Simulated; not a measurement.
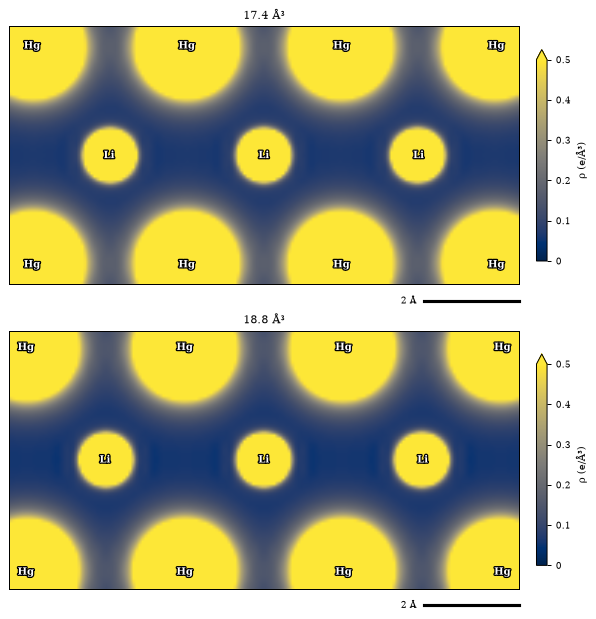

LiHg. The valence charge density (pseudo) of cells scaled evenly to different volumes (given per atom above each panel), on the (11̄0) plane of each (indices in the axes of the cell below), at one length scale and on one colour scale.

Computed without spin polarisation.

The calculation used DFT, PBEsol, PAW with the program's default frozen-core files, scalar-relativistic.

The density is the valence pseudo-density of a PAW calculation; it isn't the true density close to the nuclei.

The largest cell:

```yaml
crystal:
  lattice:
    - [3.35147, 0.00000, 0.00000]
    - [0.00000, 3.35147, 0.00000]
    - [0.00000, 0.00000, 3.35147]
  atoms:
    - { symbol: Li, position: [0.00000, 0.00000, 0.00000] }
    - { symbol: Hg, position: [0.50000, 0.50000, 0.50000] }
```

| volume (Å³/atom) | Li–Hg contact in the plane (Å) | ρ at its midpoint (e/Å³) | pressure (GPa) | 
| --- | --- | --- | --- |
| 17.40 | 2.828 | 0.185 | −0.3 | 
| 17.76 | 2.847 | ? | ? | 
| 18.82 | 2.902 | 0.163 | −2.7 | 

### What values belong in the row with question marks?

Over the known rows ln ρ falls by 1.71 per Å of Li–Hg distance (the line through the two), which gives 0.179 e/Å³ at 2.847 Å; the calculation gives 0.179 e/Å³. For the pressure, a straight line in volume between the neighbouring rows gives −0.9 GPa; the calculation gives −1.0.

Timing: 3 timed runs behind this (inputs of 2 atoms) took 2.7 to 9.8 s of wall time each, on one thread of Intel Xeon 6975P-C (Granite Rapids). Launch command: `dft run input.yaml --threads 1 --pin off --max-ram 3072MiB --backend cpu --events-out ev --progress --plain --runs-dir out`. The hosts were shared, and the program was a development build.
